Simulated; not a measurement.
# CsAu: single-point calculation

The run: single-point calculation of CsAu (Pm-3m, 2 atoms in the cell). Method and program: DFT, PBEsol, all-electron LAPW, Dirac equation with spin-orbit coupling; levels at fixed fractional wave vectors of a strained or displaced cell.

The structure derives from an entry of the Crystallography Open Database. It belongs to a series of runs on one base structure; here: under 4 GPa.

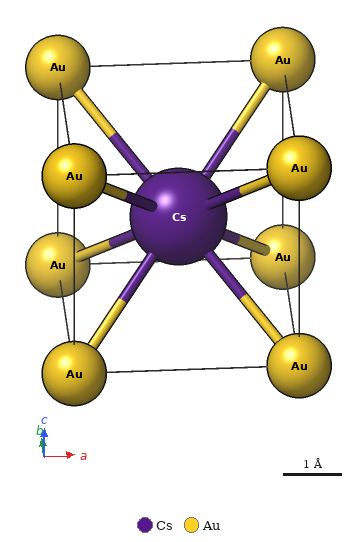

**Figure 1.** The structure as given in the input (ball-and-stick view of the cell of the calculation, seen at an oblique angle). Near neighbours in the crystal (not all of them lie inside the picture): Cs has 8 Au at 3.41 Å; Au has 8 Cs at 3.41 Å.

### The input
```yaml
crystal:
  lattice:
    - [3.93515949974, 0.0, 0.0]
    - [0.0, 3.93515949974, 0.0]
    - [0.0, 0.0, 3.93515949974]
  atoms:
    - { symbol: Cs, position: [0.5, 0.5, 0.5] }
    - { symbol: Au, position: [0.0, 0.0, 0.0] }
kpoints:
  mp_grid: { grid: [6, 6, 6] }
scf:
  occupations: { method: fixed }
  convergence: { dr2_threshold: 1.0e-10 }
hamiltonian:
  xc: pbesol
  pseudopotentials: { kind: all_electron, lapw: { basis_error: 0.0005 } }
magnetization:
  noncollinear: true
  spin_orbit: true
output:
  forces: true
  stress: true
  eigenstates:
    kpoints:
      - [0.0, 0.0, 0.0]
      - [0.0, 0.0, 0.5]
      - [0.0, 0.5, 0.0]
      - [0.5, 0.0, 0.0]
      - [0.5, 0.5, 0.5]
      - [-0.5, -0.5, 0.0]
      - [-0.5, 0.0, -0.5]
      - [0.0, -0.5, -0.5]
  eigenvalues: true
```

Machine: 1 thread of Intel Xeon (Granite Rapids), 64 GiB of memory available, shared host.

Run as:
```bash
dft run input.yaml --threads 1 --pin off --max-ram 3072MiB --backend cpu --events-out ev --progress --plain --runs-dir out
```

### Log
```
LAPW: plane waves up to 6.520 Å⁻¹, error target 5.0e-4 eV per atom; Dirac's equation on spinors; Cs in spheres of 1.622 Å, 27 of its electrons in bands; Au in spheres of 1.786 Å, 33 of its electrons in bands (how accurate: hamiltonian.pseudopotentials.lapw.basis_error, Limitations)
Engine: dft, x86_64-unknown-linux-gnu
Pseudopotentials: kind: all_electron
Pseudopotential: Cs, LAPW, valence charge 27, lapw/all_electron/dirac/gaussian/Cs, Dirac's equation, gaussian nucleus
Pseudopotential: Au, LAPW, valence charge 33, lapw/all_electron/dirac/gaussian/Au, Dirac's equation, gaussian nucleus
Functional definition: PBEsol
  exchange = pbesol_x
  correlation = pbesol_c
davidson cushion auto → on  (no smearing: the cushion is to keep the highest requested band from converging to the state above it; pin scf.eigensolver.cushion to override)
non-collinear run that drives no moment, with spin-orbit: no starting moment large enough to seed its density (crystal.atoms[].spin), no starting occupations that ask for one, no magnetisation constraint and no magnetic field, so the semilocal B_xc is pinned to zero
Crystal: 2 atoms, lattice volume = 60.938 Å³
Basis set: ecut = 161.96620146511302 eV, 257 PW (Γ), exchange–correlation at level 2
Bands: 72, of which v1, the nominal top of the filled ones, is band 60 counted from 1 (59 counted from 0)
Symmetry: 48 space group operations + 48 with time reversal
Magnetic group: BNS 221.93 (UNI 1595), of the structure as read, at distance tolerance 3.9e-5 Å
k-points: 20 of 216
Non-local potential: Cs, projectors of the file, none
Non-local potential: Au, projectors of the file, none
Initial density: superposition of atomic densities (chi_scale 0.1, normalization cell, long waves kept (reshape's long-wave potential 0.00 eV rms))
Initial wavefunctions: plane waves of lowest kinetic energy (no species holds an atomic orbital)
Functional: x = pbesol(κ = 0.804, μ = 0.12345679012345678), c = pbesol(β = 0.046)
iter 1 solved again at ethr=1.14e-4 eV; its pass at ethr=1.00e-1 eV (dr2=6.86e-2 eV) is discarded
SCF iter   1: F=—  HF=-729961.709752 eV  |F-HF|=—  |Δ(HF+E_count)|=         —  Δρ=6.57e-3  dr2=6.85e-2  dr2_m=0.00e0 (ungated)  ethr=1.14e-4  |M|=0.00e0 ∫|m|=0.00e0 μB  β_m=0.30  ⟨swp⟩=3.0  Hψ=9355  notcnv=0
preconditioner: auto → Resta (q_TF=auto, 2.721 Å⁻¹)  ε∞=4.4  [insulator: Δε(μ)=0.242 eV  Ē_g=11.482 eV  n_scr=18 (ndim 8)  ℏωp=21.3 eV  f_vac=0.014  ε∞_Penn≈4.4]
spin=Noncollinear: Resta preconditioning applied to the charge; magnetization (m_x, m_y, m_z) channels mix plain (no charge-response kernel on spin).
SCF iter   2: F=—  HF=-729961.574149 eV  |F-HF|=—  |Δ(HF+E_count)|=   1.36e-1  Δρ=7.05e-3  dr2=8.98e-2  dr2_m=0.00e0 (ungated)  ethr=1.14e-4  |M|=0.00e0 ∫|m|=0.00e0 μB  β_m=0.34  ⟨swp⟩=2.1  Hψ=4853  notcnv=0
SCF iter   3: F=—  HF=-729961.550588 eV  |F-HF|=—  |Δ(HF+E_count)|=   2.36e-2  Δρ=5.45e-3  dr2=5.51e-2  dr2_m=0.00e0 (ungated)  ethr=1.14e-4  |M|=0.00e0 ∫|m|=0.00e0 μB  β_m=0.60  ⟨swp⟩=2.0  Hψ=4831  notcnv=0
SCF iter   4: F=—  HF=-729961.534272 eV  |F-HF|=—  |Δ(HF+E_count)|=   1.63e-2  Δρ=2.20e-3  dr2=9.69e-3  dr2_m=0.00e0 (ungated)  ethr=9.18e-5  |M|=0.00e0 ∫|m|=0.00e0 μB  β_m=0.79  ⟨swp⟩=2.3  Hψ=4586  notcnv=0
iter 5 solved again at ethr=6.81e-7 eV; its pass at ethr=1.61e-5 eV (dr2=4.09e-4 eV) is discarded
SCF iter   5: F=—  HF=-729961.534442 eV  |F-HF|=—  |Δ(HF+E_count)|=   1.70e-4  Δρ=5.03e-4  dr2=4.09e-4  dr2_m=0.00e0 (ungated)  ethr=6.81e-7  |M|=0.00e0 ∫|m|=0.00e0 μB  β_m=0.79  ⟨swp⟩=2.1  Hψ=8048  notcnv=0
SCF iter   6: F=—  HF=-729961.533973 eV  |F-HF|=—  |Δ(HF+E_count)|=   4.69e-4  Δρ=1.47e-4  dr2=9.66e-6  dr2_m=0.00e0 (ungated)  ethr=6.81e-7  |M|=0.00e0 ∫|m|=0.00e0 μB  β_m=0.82  ⟨swp⟩=3.0  Hψ=4936  notcnv=0
SCF iter   7: F=—  HF=-729961.533973 eV  |F-HF|=—  |Δ(HF+E_count)|=   3.31e-8  Δρ=4.78e-5  dr2=1.95e-6  dr2_m=0.00e0 (ungated)  ethr=1.61e-8  |M|=0.00e0 ∫|m|=0.00e0 μB  β_m=0.77  ⟨swp⟩=3.0  Hψ=5114  notcnv=0
SCF iter   8: F=—  HF=-729961.533972 eV  |F-HF|=—  |Δ(HF+E_count)|=   9.79e-7  Δρ=2.56e-5  dr2=5.05e-7  dr2_m=0.00e0 (ungated)  ethr=3.24e-9  |M|=0.00e0 ∫|m|=0.00e0 μB  β_m=0.87  ⟨swp⟩=2.5  Hψ=4875  notcnv=0
SCF iter   9: F=—  HF=-729961.533972 eV  |F-HF|=—  |Δ(HF+E_count)|=   2.50e-8  Δρ=3.45e-6  dr2=7.43e-9  dr2_m=0.00e0 (ungated)  ethr=8.41e-10  |M|=0.00e0 ∫|m|=0.00e0 μB  β_m=0.91  ⟨swp⟩=3.0  Hψ=5078  notcnv=0
SCF iter  10: F=—  HF=-729961.533972 eV  |F-HF|=—  |Δ(HF+E_count)|=   5.70e-9  Δρ=9.74e-7  dr2=5.40e-10  dr2_m=0.00e0 (ungated)  ethr=1.24e-11  |M|=0.00e0 ∫|m|=0.00e0 μB  β_m=0.95  ⟨swp⟩=3.0  Hψ=5174  notcnv=0
SCF iter  11: F=-729961.533972 eV  HF=-729961.533972 eV  |F-HF|=0.00e0  |Δ(HF+E_count)|=   1.40e-9  Δρ=2.22e-7  dr2=2.85e-11  dr2_m=0.00e0 (ungated)  ethr=1.14e-11 (applied; sched 1.00e-12)  |M|=0.00e0 ∫|m|=0.00e0 μB  ⟨swp⟩=3.0  Hψ=4961  notcnv=0
SCF 1 converged in 11 iterations: F = -729961.533972 eV  dr2 = 2.85e-11
```

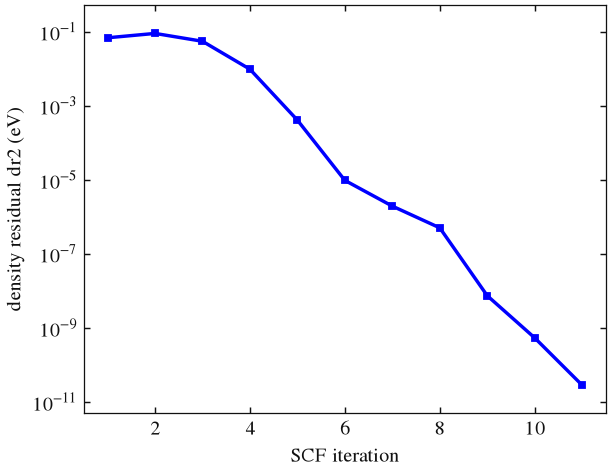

**Figure 2.** Convergence of the self-consistent field: density residual dr2 against the SCF iteration. The residual falls almost steadily, with no more than small rises.

```
NSCF: frozen V_eff on 8 k-points
SCF converged after 11 iterations
Magnetization: |M| = 0.0000 μB,  M = (+0.0000, +0.0000, +0.0000) μB
Absolute magnetization: 0.0000 μB (∫|m|)
  site 0: m = (+0.0000, +0.0000, +0.0000) μB, |m| = 0.0000 μB  (R = 1.62 Å)
  site 1: m = (+0.0000, +0.0000, +0.0000) μB, |m| = 0.0000 μB  (R = 1.79 Å)
Free energy (F): -729961.533972 eV
Harris-Foulkes:  -729961.533972 eV  (|F-HF|=0.00e0)
Internal energy: -729961.533972 eV  (E = F + TS)
E sigma→0 (E₀):  -729961.533972 eV
Fermi energy:    13.436762 eV
--- Per-component energies (eV) ---
  E_band       = -2991.939588
  E_kinetic    = 820332.715567
  E_xc         = -14961.707891
  E_electrostatic = -1535332.541648  (all electrons and nuclei)
  E_smearing   = -0.000000  (= −TS)
  E_closure    = 0.000000  (closes the sum)
  E_atoms      = -729956.400797  (free atoms, spherical and without spin; not in F)
  Σ components = -729961.533972   (vs F -729961.533972, Δ=0.00e0)
  Basis errors (estimates in eV, not in F): energy 1.5e-4 per atom: plane waves 1.4e-4 (1.0e-4 summed), levels above the bands 0.0e0, relativity 4.9e-8, radial functions 1.4e-5, core shells 9.8e-9; eigenvalues (radial functions only) 4.0e-6; not estimated: angular momenta, meshes, grids; target (lapw.basis_error) 5.0e-4; muffin-tin radii Cs 1.622 Å, Au 1.786 Å
--- Forces (eV/Å), atoms counted from 1 ---
  atom   1  Cs    -0.00000000    -0.00000000     0.00000000
  atom   2  Au    -0.00000000     0.00000000     0.00000000
  max |Σ_I F_I| component: 1.99e-26 eV/Å
--- Stress (GPa, compression-positive) ---
        3.835353       0.000000       0.000000
        0.000000       3.835353       0.000000
        0.000000       0.000000       3.835353
  P = ⅓ Tr σ = 3.8354 GPa (38.354 kbar)
--- Band table (eV; the first three rows and the last of 20) ---
  k-point 0: bands = ["-200.7954", "-200.7954", "-151.1181", "-151.1181", "-137.3191", "-137.3191", "-137.3191", "-137.3191", "-90.6322", "-90.6322", "-65.6901", "-65.6901", "-65.6901", "-65.6901", "-65.6879", "-65.6879", "-61.8780", "-61.8780", "-61.8768", "-61.8768", "-61.8768", "-61.8768", "-61.8747", "-61.8747", "-56.5190", "-56.5190", "-56.5190", "-56.5190", "-54.3948", "-54.3948", "-54.2318", "-54.2318", "-54.2318", "-54.2318", "-54.2292", "-54.2292", "-37.8066", "-37.8066", "-37.8066", "-37.8066", "-8.0963", "-8.0963", "4.3789", "4.3789", "6.0775", "6.0775", "6.0775", "6.0775", "9.4566", "9.4566", "9.4566", "9.4566", "9.6624", "9.6624", "10.8854", "10.8854", "10.8854", "10.8854", "11.3051", "11.3051", "17.3459", "17.3459", "17.3459", "17.3459", "19.4628", "19.4628", "21.0875", "21.0875", "21.0875", "21.0875", "22.6117", "22.6117"]
  k-point 1: bands = ["-200.7954", "-200.7954", "-151.1181", "-151.1181", "-137.3191", "-137.3191", "-137.3191", "-137.3191", "-90.6322", "-90.6322", "-65.6901", "-65.6901", "-65.6901", "-65.6901", "-65.6879", "-65.6879", "-61.8780", "-61.8780", "-61.8768", "-61.8768", "-61.8768", "-61.8768", "-61.8747", "-61.8747", "-56.5190", "-56.5190", "-56.5190", "-56.5190", "-54.3948", "-54.3948", "-54.2318", "-54.2318", "-54.2318", "-54.2318", "-54.2292", "-54.2292", "-37.8071", "-37.8071", "-37.8066", "-37.8066", "-8.0617", "-8.0617", "4.2252", "4.2252", "5.7090", "5.7090", "6.0874", "6.0874", "9.4874", "9.4874", "9.5929", "9.5929", "10.2803", "10.2803", "10.9219", "10.9219", "10.9862", "10.9862", "11.3350", "11.3350", "17.2258", "17.2258", "17.2682", "17.2682", "18.9266", "18.9266", "19.8549", "19.8549", "19.9978", "19.9978", "22.5731", "22.5731"]
  k-point 2: bands = ["-200.7954", "-200.7954", "-151.1181", "-151.1181", "-137.3191", "-137.3191", "-137.3191", "-137.3191", "-90.6322", "-90.6322", "-65.6901", "-65.6901", "-65.6901", "-65.6901", "-65.6879", "-65.6879", "-61.8780", "-61.8780", "-61.8768", "-61.8768", "-61.8768", "-61.8768", "-61.8747", "-61.8747", "-56.5190", "-56.5190", "-56.5190", "-56.5190", "-54.3949", "-54.3949", "-54.2318", "-54.2318", "-54.2317", "-54.2317", "-54.2292", "-54.2292", "-37.8079", "-37.8079", "-37.8065", "-37.8065", "-7.9907", "-7.9907", "3.8003", "3.8003", "5.3534", "5.3534", "6.1062", "6.1062", "9.5509", "9.5509", "9.8299", "9.8299", "10.9986", "10.9986", "11.1988", "11.1988", "11.4076", "11.4076", "11.5657", "11.5657", "15.5414", "15.5414", "17.1013", "17.1013", "17.9977", "17.9977", "18.5141", "18.5141", "21.0991", "21.0991", "22.3817", "22.3817"]
  k-point 19: bands = ["-200.7954", "-200.7954", "-151.1181", "-151.1181", "-137.3191", "-137.3191", "-137.3191", "-137.3191", "-90.6322", "-90.6322", "-65.6901", "-65.6901", "-65.6901", "-65.6901", "-65.6879", "-65.6879", "-61.8780", "-61.8780", "-61.8768", "-61.8768", "-61.8768", "-61.8768", "-61.8747", "-61.8747", "-56.5189", "-56.5189", "-56.5189", "-56.5189", "-54.3952", "-54.3952", "-54.2316", "-54.2316", "-54.2316", "-54.2316", "-54.2293", "-54.2293", "-37.8089", "-37.8089", "-37.8089", "-37.8089", "-7.7150", "-7.7150", "3.5390", "3.5390", "4.9192", "4.9192", "4.9192", "4.9192", "10.1036", "10.1036", "10.1036", "10.1036", "11.4218", "11.4218", "11.6721", "11.6721", "11.6721", "11.6721", "13.4368", "13.4368", "13.7322", "13.7322", "14.4036", "14.4036", "14.4036", "14.4036", "23.4857", "23.4857", "24.0544", "24.0544", "24.0544", "24.0544"]
```

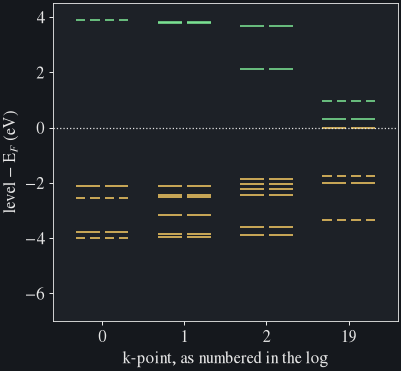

**Figure 3.** Kohn–Sham levels near the Fermi level (dotted) at the few k-points that the log prints; levels within 0.02 eV of each other stand side by side. Among these points the highest filled and lowest empty levels are 0.30 eV apart, which is the gap on the mesh.

### Key numbers

- outcome: converged
- space group (tolerance 0.01 Å): Pm-3m (221)
- electrons in bands (core shells apart): 60
- free energy: −729961.5340 eV
- Fermi energy: 13.437 eV
- gap on the k-point mesh: 0.30 eV
- net moment of the cell: 0.00 μB
- integrated absolute moment: 0.00 μB
- pressure: 3.84 GPa
- largest force (length of the vector): under 0.001 eV/Å
- wall time: 49 s
- peak memory: 0.56 GiB
